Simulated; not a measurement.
## Geometry relaxation of Mo (part 2 of 2)

Mo (P1, 8 atoms in the cell); DFT LDA, scalar-relativistic, plane waves, PAW, no spin polarisation; cutoff 420 eV, 8×8×8 k-mesh, Gaussian smearing of 0.15 eV. The structure derives from an entry of the Crystallography Open Database. It belongs to a series of runs on one base structure; here: all atoms moved at random, sigma 0.05 A a component, cell strained at random, sigma 0.06; relaxed back.

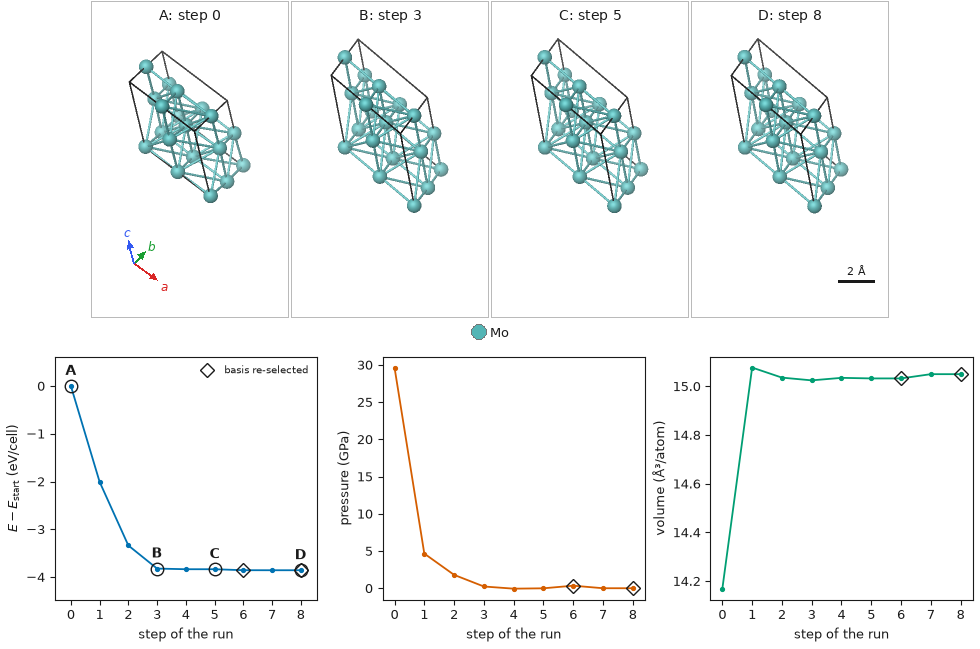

**Figure 1.** Frames of the relaxation (ball-and-stick view of the cell of the calculation, seen slightly off an axis) above the curves, on which the letters mark them (the first geometry is step 0 here and step 1 in the log).

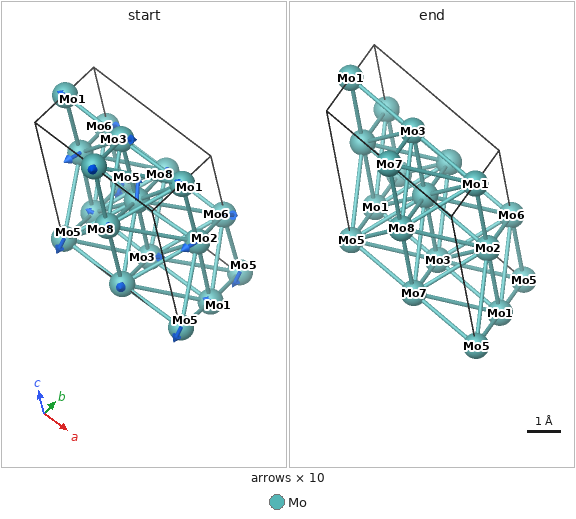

**Figure 2.** Before (left) and after (right) the relaxation, at one scale (ball-and-stick view of the cell of the calculation, seen slightly off an axis). The blue arrows give the displacements (without the part carried along by the change of the cell), magnified 10 times. Over 6 geometry steps the energy falls by 3.857 eV per cell of the calculation. Largest force component: 2.1 eV/Å at the start, 0.0014 eV/Å at the end. The pressure goes from 29.64 to 0.01 GPa. 1 further SCF at an unchanged geometry re-selected the plane-wave basis for the new cell. The largest move relative to the cell is that of Mo4, 0.081 Å. Cell: a 4.829 → 5.388 Å (+11.6 %), b 5.727 → 5.388 Å (−5.9 %), c 5.461 → 5.388 Å (−1.3 %), α 120.4° → 109.5°, β 105.0° → 109.5°, γ 103.3° → 109.5°. Volume +6.2 %. Distances before and after: Mo4–Mo7 2.683 → 3.111 Å, Mo1–Mo6 2.770 → 3.111 Å, Mo2–Mo5 2.778 → 3.111 Å, Mo1–Mo3 2.368 → 2.694 Å. The space group (tolerance 0.01 Å) goes from P1 (No. 1) to Im-3m (No. 229). The energy change given includes the shifts at the re-selections in mid-walk, which come without any move. A last SCF at the same geometry on a re-selected plane-wave basis shifts the energy by next to nothing (0.0 meV per cell of the calculation). (Atoms are counted from 1 in the order of the input.)

```
basis re-selected at this cell: Δ(F+E_penalty+E_count) = -1.058e-5 eV, ΔP = -0.000 GPa vs the last step (what re-selecting the basis moved, of the pressure what is left beyond the Pulay correction that the steps carried, after the strain that the cell walked since its last selection, with what the two solves' SCF thresholds leave and, on support functions, any second-order correction that the steps lacked; it is no measure of the basis error at this ecutwfc). The dense FFT grid was sized anew with the basis: this SCF ran on 40×40×40 points, the steps before it on 36×40×40, so part of this shift can come from that change (see relax.cell in the input reference). This SCF's stress stands 2.23e-2 GPa from its target on what of the cell is left free (relax.cell.stress_tol is 1.00e-1 GPa) and its largest allowed force component is 1.41e-3 eV/Å (relax.f_tol is 1.00e-2 eV/Å): within both
SCF converged after 7 iterations
Free energy (F): -38742.943508 eV
Harris-Foulkes:  -38742.943508 eV  (|F-HF|=1.46e-11)
Internal energy: -38742.898191 eV  (E = F + TS)
E sigma→0 (E₀):  -38742.920850 eV
Entropy (-TS):   -0.045316 eV (-5.665 meV/atom)
Fermi energy:    21.776684 eV
--- Per-component energies (eV) ---
  E_band       = -363.148763
  E_kinetic    = 3543.552359
  E_local      = -6097.215112  (includes V_loc(G=0)·N_el)
  E_nonlocal   = 1183.254072
  E_hartree    = 2012.134741
  E_xc         = -1464.500399
  E_vxc        = -1836.001813  (∫ρ·V_xc dr)
  E_paw        = -24716.337843  (= ΣΔE_a)
  E_vpaw       = -1181.008006  (= ΣTr[D̂ρ^β])
  E_aug_tail   = 0.000256  (compensation charges beyond the density's cutoff)
  E_ewald      = -13207.568795
  E_core_change = 3.782530  (= ΣΔE_core)
  E_smearing   = -0.045316  (= −TS)
  E_closure    = -0.000000  (closes the sum)
  Σ components = -38742.943508   (vs F -38742.943508, Δ=0.00e0)
--- Forces (eV/Å), atoms counted from 1 ---
  atom   1  Mo     0.00024332    -0.00035116     0.00003411
  atom   2  Mo    -0.00130375    -0.00008295    -0.00024223
  atom   3  Mo    -0.00037693     0.00112174    -0.00009641
  atom   4  Mo     0.00141454    -0.00039635     0.00057497
  atom   5  Mo     0.00003527    -0.00018921     0.00026430
  atom   6  Mo     0.00114976    -0.00017284    -0.00048458
  atom   7  Mo     0.00020091    -0.00056971    -0.00024864
  atom   8  Mo    -0.00136313     0.00064048     0.00019848
  max |Σ_I F_I| component: 5.20e-10 eV/Å
--- Stress (GPa, compression-positive) ---
        0.006802      -0.007515      -0.001628
       -0.007515       0.016023       0.006415
       -0.001628       0.006415       0.002843
  P = ⅓ Tr σ = 0.0086 GPa (0.086 kbar)
--- Band table (eV; the first three rows and the last of 260) ---
  k-point 0: bands = ["-39.3810", "-39.0701", "-39.0700", "-39.0700", "-39.0700", "-39.0699", "-39.0699", "-38.8536", "-14.1879", "-14.1879", "-14.1879", "-14.1878", "-14.1878", "-14.1877", "-13.6869", "-13.6866", "-13.6864", "-13.1003", "-13.1003", "-13.1001", "-13.1001", "-13.1000", "-13.1000", "-12.6129", "-12.6129", "-12.6128", "-12.6128", "-12.6128", "-12.6128", "-12.5978", "-12.5976", "-12.5975", "14.3968", "16.0152", "16.0153", "16.2022", "16.2023", "16.2024", "16.2024", "16.2024", "16.2024", "18.1774", "18.1776", "18.1778", "18.1779", "18.1780", "18.1781", "20.3216", "20.3228", "20.3232", "23.4616", "23.4621", "23.5208", "23.5209", "23.5210", "23.5211", "23.5216", "23.5218", "23.5700", "23.5700", "23.5701", "23.5704", "23.5710", "23.5712", "24.1747", "24.1747", "24.1750", "24.1756"]
  k-point 1: bands = ["-39.3695", "-39.0822", "-39.0701", "-39.0701", "-39.0700", "-39.0700", "-39.0618", "-38.8620", "-14.1696", "-14.1550", "-14.1549", "-14.1549", "-14.1548", "-14.1313", "-13.7067", "-13.6654", "-13.6480", "-13.1237", "-13.1142", "-13.1140", "-13.1139", "-13.1139", "-13.0817", "-12.6630", "-12.6564", "-12.6377", "-12.6376", "-12.6376", "-12.6376", "-12.6176", "-12.6122", "-12.5981", "14.5780", "16.1261", "16.1627", "16.2748", "16.3426", "16.3459", "16.3460", "16.3460", "16.3461", "18.2362", "18.2366", "18.2367", "18.2369", "18.2438", "18.3613", "20.2185", "20.3058", "20.4946", "22.2614", "22.7424", "22.7426", "22.7427", "22.7432", "22.9154", "23.2020", "23.3076", "23.4643", "23.4930", "23.4932", "23.4933", "23.4939", "23.6626", "24.1161", "24.5396", "24.5397", "24.5397"]
  k-point 2: bands = ["-39.3365", "-39.1167", "-39.0703", "-39.0702", "-39.0702", "-39.0701", "-39.0387", "-38.8857", "-14.1171", "-14.0661", "-14.0661", "-14.0660", "-14.0659", "-13.9689", "-13.7629", "-13.6044", "-13.5374", "-13.1900", "-13.1592", "-13.1591", "-13.1590", "-13.1590", "-13.0291", "-12.8465", "-12.7790", "-12.6953", "-12.6953", "-12.6952", "-12.6952", "-12.6740", "-12.6104", "-12.5996", "15.0846", "16.4345", "16.4530", "16.5992", "16.7060", "16.7485", "16.7486", "16.7487", "16.7488", "18.3889", "18.3893", "18.3893", "18.3896", "18.4372", "18.9035", "19.9370", "20.2284", "20.7836", "21.0004", "21.5840", "21.5841", "21.5842", "21.5847", "21.8576", "22.5064", "23.0003", "23.3537", "23.3540", "23.3541", "23.3546", "23.4765", "23.4807", "23.8847", "23.9663", "24.2352", "24.5831"]
  k-point 259: bands = ["-39.0967", "-39.0966", "-39.0966", "-39.0966", "-39.0965", "-39.0965", "-39.0449", "-39.0449", "-13.4543", "-13.4543", "-13.4543", "-13.4542", "-13.4542", "-13.4542", "-13.4084", "-13.4084", "-13.4081", "-13.4081", "-13.4079", "-13.4079", "-13.1342", "-13.1342", "-13.1341", "-13.1341", "-13.1340", "-13.1340", "-13.1340", "-13.1339", "-13.1339", "-13.1339", "-13.1338", "-13.1337", "17.9590", "17.9590", "17.9590", "17.9591", "17.9592", "17.9592", "18.8917", "18.8921", "18.8922", "18.8923", "18.8927", "18.8929", "19.0707", "19.0709", "19.0709", "19.0710", "19.0714", "19.0717", "21.1171", "21.1171", "21.1172", "21.1172", "21.1174", "21.1175", "21.1175", "21.1177", "21.1178", "21.1179", "21.1180", "21.1180", "22.6745", "22.6747", "22.6752", "22.6752", "22.6753", "22.6758"]
--- Relaxed structure (7 steps of the walk, 7 accepted, 2 SCFs on fresh bases) ---
  F+E_penalty+E_count = -38742.94350776 eV   max|allowed force component| = 1.415e-3 eV/Å   (the final SCF, on the basis selected at the relaxed cell)
  cell:  # Å, volume = 120.3995 Å³
    - [-3.110563053197415, 3.1104032090600704, 3.1106113548935306]
    - [-3.110821462461255, -3.1106294937531307, -3.1106588976794134]
    - [3.1106100929658087, -3.110592932978436, 3.1108427480576175]
  atoms:
    - { symbol: Mo, position: [-3.982411330288871e-6, 0.4999966728102387, -7.051877945474239e-6] }
    - { symbol: Mo, position: [-1.6603889377709317e-5, 0.4999757206097212, 0.4999998363511691] }
    - { symbol: Mo, position: [0.5000021942483059, 0.5000151520794166, 1.8284830996189317e-5] }
    - { symbol: Mo, position: [0.5000125795445255, 0.5000140830001516, 0.49998663097628165] }
    - { symbol: Mo, position: [-1.8344535183442377e-6, -2.74692052270836e-6, -8.75370769574223e-6] }
    - { symbol: Mo, position: [2.5775136746258864e-5, 1.5998933029855903e-5, 0.5000050118222836] }
    - { symbol: Mo, position: [0.5000058422526918, -7.249511812684448e-6, -2.1254844659313044e-6] }
    - { symbol: Mo, position: [0.4999760294719565, -7.6310002221713e-6, 0.5000081670893766] }
```

Trajectory as extended XYZ (Å, eV, eV/Å), 9 frames, from step=1 to step=9:
```
8
Lattice="-2.8999 2.5818 2.8707 -3.6611 -2.8961 -3.3176 3.3468 -2.6608 3.3966" Properties=species:S:1:pos:R:3:forces:R:3 step=1 energy=-38739.08615 pressure_GPa=29.64
Mo   -1.8561   -1.4417   -1.6509    0.3016   0.0996  -0.5851
Mo   -0.2212   -2.8205    0.0306    0.3769   0.9514   0.5769
Mo   -3.2143   -0.1436   -0.2100   -1.1962   0.0587  -0.3841
Mo   -1.6128   -1.4162    1.4667    0.0991  -2.1045   0.4975
Mo    0.0034   -0.0390    0.0431    0.9434  -0.1466  -0.8781
Mo    1.7460   -1.3143    1.7310   -0.4595  -0.3725  -0.7837
Mo   -1.4947    1.2627    1.3745    0.0969   1.4270   1.2313
Mo    0.2215   -0.0374    3.1143   -0.1623   0.0869   0.3254
8
Lattice="-2.9830 2.7332 2.9568 -3.6073 -3.0084 -3.3086 3.3364 -2.8008 3.3767" Properties=species:S:1:pos:R:3:forces:R:3 step=2 energy=-38741.09310 pressure_GPa=4.66
Mo   -1.8280   -1.4913   -1.6548    0.2031  -0.1261  -0.2027
Mo   -0.1818   -2.9263    0.0366    0.2586   0.3056   0.0618
Mo   -3.2560   -0.1295   -0.1790   -0.4798   0.0928   0.0104
Mo   -1.6336   -1.5077    1.5188    0.0701  -0.5825   0.1211
Mo    0.0126   -0.0368    0.0311    0.1495   0.2125  -0.3864
Mo    1.7228   -1.3930    1.6990   -0.3416  -0.0928  -0.2775
Mo   -1.5190    1.3643    1.4435    0.1353   0.1980   0.5170
Mo    0.1753   -0.0317    3.1547    0.0048  -0.0075   0.1564
8
Lattice="-2.9903 2.9023 3.0073 -3.3576 -3.0828 -3.2090 3.1886 -2.9658 3.2703" Properties=species:S:1:pos:R:3:forces:R:3 step=3 energy=-38742.42483 pressure_GPa=1.80
Mo   -1.6999   -1.5314   -1.6012    0.2600  -0.2031  -0.1141
Mo   -0.1090   -3.0312    0.0378    0.2308   0.0512  -0.1390
Mo   -3.1596   -0.0880   -0.1119   -0.1896   0.0981   0.2076
Mo   -1.5768   -1.5636    1.5413    0.0018  -0.0638  -0.0091
Mo    0.0137   -0.0169    0.0021   -0.1019   0.2009   0.0468
Mo    1.6165   -1.4825    1.6242   -0.2092   0.0738   0.1272
Mo   -1.5032    1.4529    1.4990    0.0369  -0.1028   0.0094
Mo    0.0998   -0.0319    3.1460   -0.0288  -0.0543  -0.1289
8
Lattice="-3.1083 3.0786 3.0839 -3.1342 -3.0747 -3.1064 3.1331 -3.1149 3.1379" Properties=species:S:1:pos:R:3:forces:R:3 step=4 energy=-38742.90863 pressure_GPa=0.24
Mo   -1.5772   -1.5331   -1.5488    0.1151  -0.0925  -0.0775
Mo   -0.0076   -3.0977    0.0172    0.0673   0.0169  -0.0837
Mo   -3.1148   -0.0011   -0.0191   -0.0475   0.0889   0.1421
Mo   -1.5471   -1.5568    1.5574   -0.0592   0.0659   0.0388
Mo    0.0090   -0.0031   -0.0006   -0.1014   0.0489   0.0658
Mo    1.5743   -1.5572    1.5634   -0.0770   0.0403   0.0987
Mo   -1.5625    1.5425    1.5427    0.0578  -0.0960  -0.0572
Mo    0.0068   -0.0157    3.1184    0.0449  -0.0724  -0.1271
8
Lattice="-3.1065 3.1008 3.1065 -3.1162 -3.1071 -3.1100 3.1101 -3.1064 3.1153" Properties=species:S:1:pos:R:3:forces:R:3 step=5 energy=-38742.92226 pressure_GPa=-0.05
Mo   -1.5584   -1.5535   -1.5550    0.0030  -0.0006   0.0003
Mo   -0.0031   -3.1068    0.0026    0.0008   0.0015  -0.0004
Mo   -3.1111   -0.0032   -0.0019   -0.0012   0.0012   0.0015
Mo   -1.5561   -1.5561    1.5559   -0.0018  -0.0019  -0.0005
Mo    0.0003    0.0000    0.0000   -0.0037   0.0001   0.0007
Mo    1.5551   -1.5530    1.5576    0.0005  -0.0018   0.0013
Mo   -1.5535    1.5504    1.5533    0.0027  -0.0006  -0.0009
Mo    0.0018   -0.0029    3.1110   -0.0003   0.0022  -0.0020
8
Lattice="-3.1056 3.1000 3.1067 -3.1163 -3.1077 -3.1102 3.1090 -3.1052 3.1153" Properties=species:S:1:pos:R:3:forces:R:3 step=6 energy=-38742.92227 pressure_GPa=-0.00
Mo   -1.5582   -1.5539   -1.5551    0.0002  -0.0001   0.0000
Mo   -0.0036   -3.1065    0.0025   -0.0001   0.0002  -0.0001
Mo   -3.1110   -0.0039   -0.0017   -0.0001   0.0002   0.0000
Mo   -1.5564   -1.5564    1.5559    0.0001  -0.0002   0.0001
Mo    0.0000    0.0000    0.0000   -0.0001   0.0001   0.0001
Mo    1.5545   -1.5526    1.5576    0.0002  -0.0001   0.0001
Mo   -1.5528    1.5500    1.5534    0.0001  -0.0001   0.0000
Mo    0.0017   -0.0026    3.1110   -0.0002   0.0001  -0.0001
8
Lattice="-3.1056 3.1000 3.1067 -3.1163 -3.1077 -3.1102 3.1090 -3.1052 3.1153" Properties=species:S:1:pos:R:3:forces:R:3 step=7 energy=-38742.94277 pressure_GPa=0.35
Mo   -1.5582   -1.5539   -1.5551    0.0002  -0.0001   0.0000
Mo   -0.0036   -3.1065    0.0025   -0.0001   0.0002  -0.0001
Mo   -3.1110   -0.0039   -0.0017   -0.0001   0.0002   0.0000
Mo   -1.5564   -1.5564    1.5559    0.0001  -0.0002   0.0001
Mo    0.0000    0.0000    0.0000   -0.0001   0.0001   0.0001
Mo    1.5545   -1.5526    1.5576    0.0002  -0.0001   0.0001
Mo   -1.5528    1.5500    1.5534    0.0001  -0.0001   0.0000
Mo    0.0017   -0.0026    3.1110   -0.0002   0.0001  -0.0001
8
Lattice="-3.1106 3.1104 3.1106 -3.1108 -3.1106 -3.1107 3.1106 -3.1106 3.1108" Properties=species:S:1:pos:R:3:forces:R:3 step=8 energy=-38742.94350 pressure_GPa=0.01
Mo   -1.5554   -1.5553   -1.5554    0.0002  -0.0004   0.0000
Mo    0.0000   -3.1106    0.0001   -0.0013  -0.0001  -0.0002
Mo   -3.1107   -0.0002    0.0000   -0.0004   0.0011  -0.0001
Mo   -1.5555   -1.5554    1.5554    0.0014  -0.0004   0.0006
Mo    0.0000    0.0000    0.0000    0.0000  -0.0002   0.0003
Mo    1.5552   -1.5553    1.5555    0.0011  -0.0002  -0.0005
Mo   -1.5553    1.5552    1.5553    0.0002  -0.0006  -0.0002
Mo    0.0001   -0.0002    3.1107   -0.0014   0.0006   0.0002
8
Lattice="-3.1106 3.1104 3.1106 -3.1108 -3.1106 -3.1107 3.1106 -3.1106 3.1108" Properties=species:S:1:pos:R:3:forces:R:3 step=9 energy=-38742.94351 pressure_GPa=0.01
Mo   -1.5554   -1.5553   -1.5554    0.0002  -0.0004   0.0000
Mo    0.0000   -3.1106    0.0001   -0.0013  -0.0001  -0.0002
Mo   -3.1107   -0.0002    0.0000   -0.0004   0.0011  -0.0001
Mo   -1.5555   -1.5554    1.5554    0.0014  -0.0004   0.0006
Mo    0.0000    0.0000    0.0000    0.0000  -0.0002   0.0003
Mo    1.5552   -1.5553    1.5555    0.0011  -0.0002  -0.0005
Mo   -1.5553    1.5552    1.5553    0.0002  -0.0006  -0.0002
Mo    0.0001   -0.0002    3.1107   -0.0014   0.0006   0.0002
```

The run was set up as follows.

The input:
```yaml
crystal:
  lattice:
    - [-2.8998876952, 2.5818293806, 2.8707129666]
    - [-3.6610933321, -2.896106717, -3.3176412672]
    - [3.3468159958, -2.660769848, 3.3965817346]
  atoms:
    - { symbol: Mo, position: [0.0056510932, 0.5026822817, 0.0001887534] }
    - { symbol: Mo, position: [0.008542504, 0.5164220087, 0.5062121104] }
    - { symbol: Mo, position: [0.4915729738, 0.4882091843, -0.0004281167] }
    - { symbol: Mo, position: [0.5003924994, 0.4885169926, 0.486058074] }
    - { symbol: Mo, position: [0.0063664382, 0.0065626475, 0.0137061719] }
    - { symbol: Mo, position: [-0.0061677083, -0.013006266, 0.502126352] }
    - { symbol: Mo, position: [0.4966020986, 0.0108310223, -0.0044668181] }
    - { symbol: Mo, position: [0.497040101, -0.0002178711, 0.4966034731] }
basis:
  ecutwfc: 420
kpoints:
  mp_grid: { grid: [8, 8, 8] }
hamiltonian:
  xc: lda
scf:
  occupations: { method: gaussian, width: 0.15 }
output:
  forces: true
  stress: true
  eigenvalues: true
relax:
  adjacent_minimum: "off"
  f_tol: 0.01
  max_steps: 80
  cell: { stress_tol: 0.1 }
```

Run as:
```bash
dft run input.yaml --threads 2 --pin off --max-ram 5120MiB --backend cpu --events-out ev --progress --plain --runs-dir out
```

Summary:

| quantity | value |
| --- | --- |
| outcome | converged |
| space group (tolerance 0.01 Å) | P1 (1) → Im-3m (229) |
| electrons treated | 112 |
| free energy | −38742.9435 eV |
| Fermi energy | 21.777 eV |
| gap on the k-point mesh | none (metallic) |
| pressure | 0.01 GPa |
| final volume | 120.40 Å³ |
| largest force (length of the vector) at the end | 0.002 eV/Å |
| final cell | a = 5.388 Å, b = 5.388 Å, c = 5.388 Å, α = 109.47°, β = 109.47°, γ = 109.47° |
| hardware | 2 threads of Intel Xeon (Granite Rapids), 16 GiB of memory available, shared host |
| wall time | 7.4 min (CPU time 15 min) |
| peak memory | 1.6 GiB |
